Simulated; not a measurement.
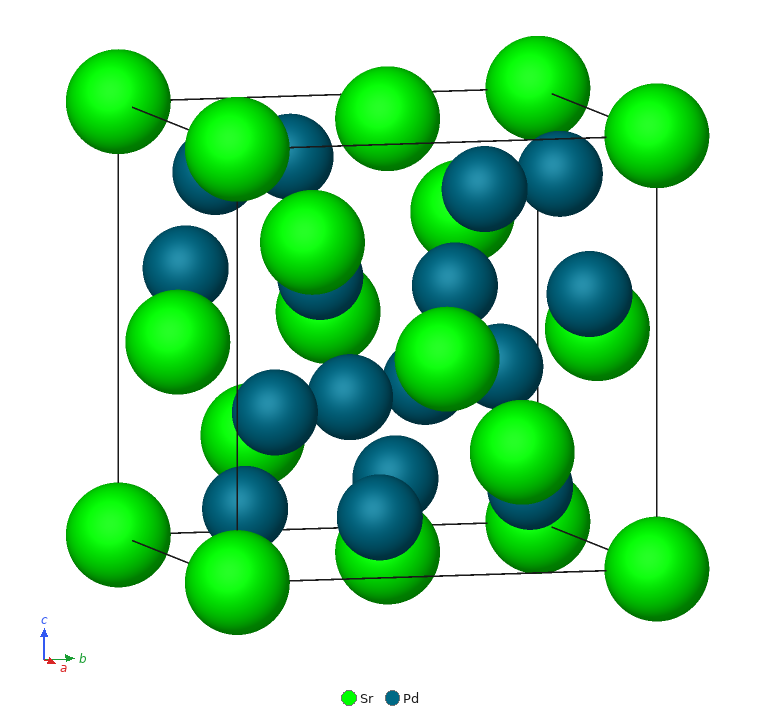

Drawn in the spheres-only manner and seen slightly off an axis. The conventional unit cell is drawn as a box. Cell: a = 7.78 Å, b = 7.78 Å, c = 7.78 Å, α = 90.00°, β = 90.00°, γ = 90.00°.

Starting structure: a structure as deposited in the Crystallography Open Database. Earlier steps of the study, as a rule a relaxation of our own, may have changed the cell and positions, so they can lie some per cent off the listed ones. The program was used for an electronic-structure calculation on it.

Question: Characterise what is shown.

Answer: It has the composition SrPd2. Space group Fd-3m (No. 227), lattice face-centred cubic. This arrangement goes by the name cubic Laves phase (C15, MgCu₂ type). Atoms per cell: 24 (8 Sr, 16 Pd). Each Sr has twelve Pd and four Sr (about 3.2 Å to Pd, 3.4 Å to Sr). The neighbours of Pd are six Sr and six Pd (about 3.2 Å to Sr, 2.7 Å to Pd).

Setup: unnamed code, DFT PBEsol, scalar-relativistic, plane waves, PAW; 420 eV cutoff, k-points about 0.17 Å⁻¹ apart, Gaussian smearing of 0.1 eV, no spin polarisation.

Question: What is the band gap, if any?

Answer: No gap: in this calculation bands cross the Fermi level.

Question: Estimate the Bader charges.

Answer: Sr +1.25 e; Pd -0.63 e.

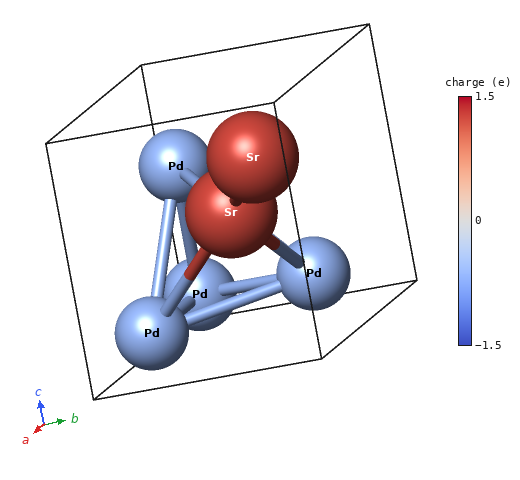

The atoms coloured by those charges. The run's cell of 6 atoms is drawn, so axes and origin can differ from the first picture.

Question: Is this an equilibrium geometry for the method given?

Answer: Yes. All forces vanish to within 0.01 eV/Å. The pressure is 0.0 GPa, close to zero.

The PBEsol single point behind this (6 atoms in its input) needed 64 s of wall time on one thread of Arm Neoverse V2, with a peak memory of 0.58 GiB. Launch command: `dft run input.yaml --threads 1 --pin off --max-ram 2560MiB --backend cpu --events-out ev --progress --plain --runs-dir out`. The host was shared with other jobs. The program was a development build.
